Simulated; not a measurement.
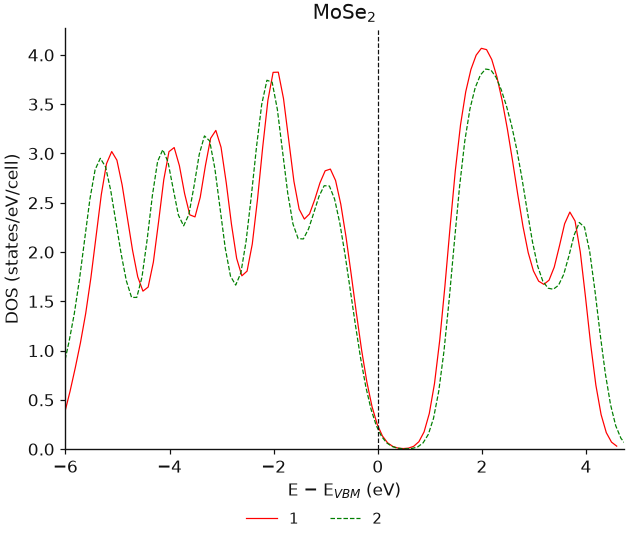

Total densities of states of MoSe₂, space group R3m, 3 atoms in the primitive cell (a = 3.320 Å, c = 20.579 Å (hexagonal axes)), by two methods on the same cell. The DOS curves are built from the levels of the k mesh with Gaussians 0.55 eV wide, which also blur the band edges; ripples of that width can come from the mesh. Each is counted from its own valence-band top.

Which curve is which? The methods: r2SCAN (LAPW), PBE (unnamed code (PAW made for the crystal)).

Answer. 1 is PBE (unnamed code (PAW made for the crystal)); 2 is r2SCAN (LAPW). PBE (unnamed code (PAW made for the crystal)) gives a gap of 1.18 eV and r2SCAN (LAPW) gives a gap of 1.25 eV.

Settings. PBE (unnamed code (PAW made for the crystal)): PBE, PAW data sets made for the crystal, no spin polarisation, no spin-orbit coupling, 9×9×9 k mesh, fixed occupations. r2SCAN (LAPW): all-electron LAPW, no spin polarisation, no spin-orbit coupling, 9×9×9 k mesh, Fermi-Dirac smearing of 0.05 eV.

Gaps are the smallest over all k points computed. The two runs differ in basis as well. Spin-orbit coupling is left out, which matters for Mo and Se. LDA, GGA and most meta-GGA functionals understate gaps. An odd mesh through Γ misses points on the zone boundary, where band edges often lie.

Of two timed runs behind this (inputs of 3 atoms), the shorter took 45 s of wall time and the longer 8.4 min, on 2 threads of AMD EPYC 7R13 (Zen 3) or Intel Xeon 6975P-C (Granite Rapids). For example: r2SCAN band structure, 45 s. Launch command: `dft run input.yaml --threads 2 --pin off --max-ram 6144MiB --backend cpu --events-out ev --progress --plain --runs-dir out`. The hosts were shared, and the program was a development build.
